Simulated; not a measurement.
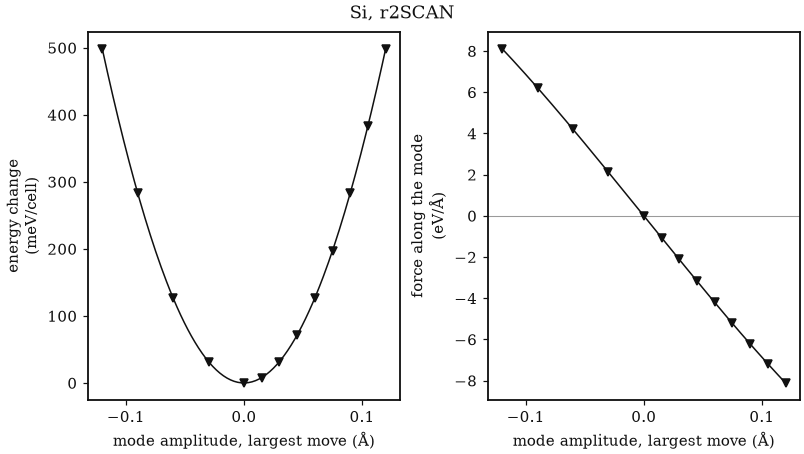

The picture above shows the energy change and force along the mode against mode amplitude for Si, space group I4/mmm (No. 139).

The given structure:
```
CELL_PARAMETERS angstrom
-3.32733 3.32733 1.92188
3.32733 -3.32733 1.92188
3.32733 3.32733 -1.92188
ATOMIC_POSITIONS crystal
Si 0.17875 0.17875 0.35751
Si 0.82125 0.82125 0.64249
Si 0.17875 0.82125 0.00000
Si 0.82125 0.17875 0.00000
```

Displacement pattern for amplitude 1 (x, y, z for each atom, in the order of the cell):
| atom | x | y | z |
| --- | --- | --- | --- |
| Si1 | −0.71 | −0.71 | 0.00 |
| Si2 | 0.71 | 0.71 | 0.00 |
| Si3 | −0.71 | 0.71 | 0.00 |
| Si4 | 0.71 | −0.71 | 0.00 |

Calculation: a normal mode of the cell frozen into a crystal at growing amplitude, by plane-wave density functional theory with PAW datasets, free energies less that of the undisturbed cell; scalar-relativistic. Level: r2SCAN, no spin polarisation.

| setting | value |
| --- | --- |
| wave cutoff | 500 eV |
| k mesh | 10×10×10 |
| occupations | Gaussian |
| smearing width | 0.05 eV |
| k shift | (0, 0, 0) (mesh steps) |
| start | relaxed |

The points at mode amplitude −0.09, −0.03, 0.06 and 0.12 follow from computed ones by symmetry.

Is the starting structure at a minimum along this coordinate?

Yes: the energy rises on both sides of the starting structure, which is therefore a minimum along this path.

What does the force along the mode do across the range?

It falls from 8.1 eV/Å at mode amplitude −0.120 Å to −8.1 eV/Å at 0.120 Å, and changes sign near 0.000 Å.

Note: gap closes along the scan on a mesh chosen for the insulator.

The computed values:

```
mode amplitude, largest move (Å)  energy change (meV/cell)  force along the mode (eV/Å)
                          -0.120                     498.7                          8.1
                          -0.090                     283.4                          6.2
                          -0.060                     126.8                          4.2
                          -0.030                      31.8                          2.1
                           0.000                       0.0                          0.0
                           0.015                       8.0                         -1.1
                           0.030                      31.8                         -2.1
                           0.045                      71.5                         -3.2
                           0.060                     126.8                         -4.2
                           0.075                     197.5                         -5.2
                           0.090                     283.4                         -6.2
                           0.105                     383.9                         -7.2
                           0.120                     498.7                         -8.1
```

Run times: 9 of the runs behind this (r2SCAN single point; inputs of 4 atoms) took 9.5 to 13 s of wall time each (median 12 s), on 2 threads of Intel Xeon Platinum 8488C (Sapphire Rapids). Launch command: `dft run input.yaml --threads 2 --pin off --max-ram 5120MiB --backend cpu --events-out ev --progress --plain --runs-dir out`. The hosts were shared, and the program was a development build.
